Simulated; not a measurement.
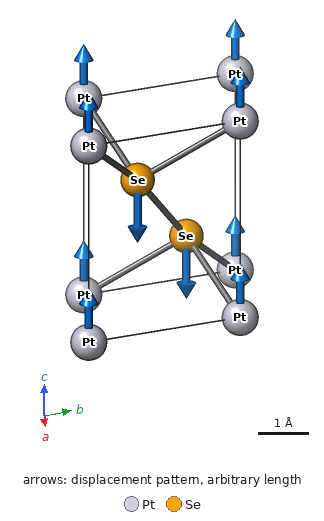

One vibrational mode of crystalline PtSe₂ relaxed at 40 GPa at the zone centre. Displacements are drawn as blue arrows; their common scale and sign are arbitrary. The picture is a ball-and-stick view of the cell of the calculation, seen from a free direction.

The calculation used DFT PBE, scalar-relativistic, plane waves, PAW. Set-up: plane-wave cutoff 420 eV; k-point mesh 12 × 12 × 10; occupations fermi dirac; smearing width 0.15 eV; target pressure 40 GPa; no spin polarisation.

The frequencies depend somewhat on the k-mesh and the smearing.

Give the symmetry, activity and frequency of this mode.

Answer. This is the A₂u mode at 31.4 meV, optical level 2 of 4, counted from below, infrared-active by symmetry. The Se sublattice moves against the Pt sublattice, along c; the kinetic energy is shared as Se 55 %, Pt 45 %. In this calculation the crystal has no gap, so free carriers would screen its infrared response.

Time and hardware: the PBE phonon run behind this took 2.9 min of wall time on one thread of Intel Xeon Platinum 8488C (Sapphire Rapids), with a peak memory of 1.9 GiB. The host was shared, so the time is rough. The program was a development build.
